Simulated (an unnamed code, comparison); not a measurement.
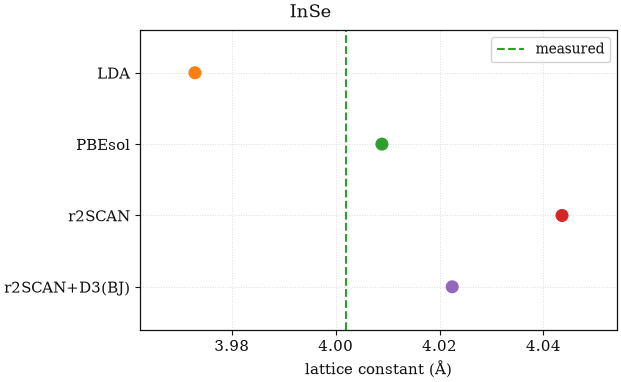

Plotted: lattice constant a (R3m, standard setting, hexagonal axes) by several levels of theory beside the measured value for InSe, space group R3m (No. 160).

Computed with the unnamed code: density functional and related methods for the ideal system with static nuclei, beside a published experiment.

The measurement: X-ray diffraction, Cu K-alpha; Bridgman-grown crystal from In-rich melt.

Settings: LDA: 420 eV, k mesh 12×12×12, own relaxed cell; PBEsol: 420 eV, k mesh 12×12×12, own relaxed cell; r2SCAN: 500 eV, k mesh 9×9×9, own relaxed cell; r2SCAN+D3(BJ): 500 eV, k mesh 9×9×9, own relaxed cell.

Question: What is the measured value?

Answer: The measured value is 4.002 Å.

Question: Which level comes nearest, and how far is each from the measurement?

Answer: Nearest: PBEsol. From nearest to farthest: PBEsol 4.009 (+0.2 %); r2SCAN+D3(BJ) 4.022 (+0.5 %); LDA 3.973 (−0.7 %); r2SCAN 4.044 (+1.0 %) (values in Å).

Note: about the measurement and the calculation: same in-plane hexagonal lattice constant of the same polytype; measured presumably at room temperature, computed with static nuclei.

Notes kept with the whole set of runs made for this paper; some concern runs or levels that aren't shown here:
- Warning in the output of r2SCAN+D3(BJ) probe on 6×6×6, r2SCAN+D3(BJ) relax on 9×9×9, r2SCAN+D3(BJ) tight on 9×9×9: Warning: the engine holds no damping parameters fitted to this dispersion correction and functional, so the run takes those fitted to r2scan beside the three-body term, which d3bj leaves out (hamiltonian.dispersion, under Limitations)
- The runs used are flagged as follows: the dispersion damping is borrowed from a related functional (r2SCAN+D3(BJ) probe on 6×6×6, r2SCAN+D3(BJ) relax on 9×9×9, r2SCAN+D3(BJ) tight on 9×9×9).
- A check of the database entry that serves as start cell says: c about 1.5 % long. It is no reference to that extent; relaxed levels don't depend on it.
- Plain PBE (with or without D3, U or spin-orbit coupling) is not among the levels shown.

The computed values:

| source | lattice constant (Å) |
| --- | --- |
| LDA | 3.973 |
| PBEsol | 4.009 |
| r2SCAN | 4.044 |
| r2SCAN+D3(BJ) | 4.022 |
| measured | 4.002 |

Wall-clock times with 4 atoms in the input, where recorded: LDA single point, 2.1 s on 4 threads; PBEsol single point, 4.7 s on 2 threads; r2SCAN+D3(BJ) single point, 8.5 s on 4 threads; r2SCAN cell relaxation, 29 s on 4 threads; r2SCAN+D3(BJ) cell relaxation (2 runs), 98 s to 1.9 min each on 4 threads; LDA cell relaxation, 2.1 min on 4 threads; PBEsol cell relaxation, 3.6 min on 2 threads. They ran on various AMD EPYC, Arm Neoverse and Intel Xeon processors. Launch command of the longest: `dft run input.yaml --threads 2 --pin off --max-ram 5120MiB --backend cpu --events-out ev --progress --plain --runs-dir out`. Each time covers all that its run computed. The hosts were shared, and the unnamed code was a development build.
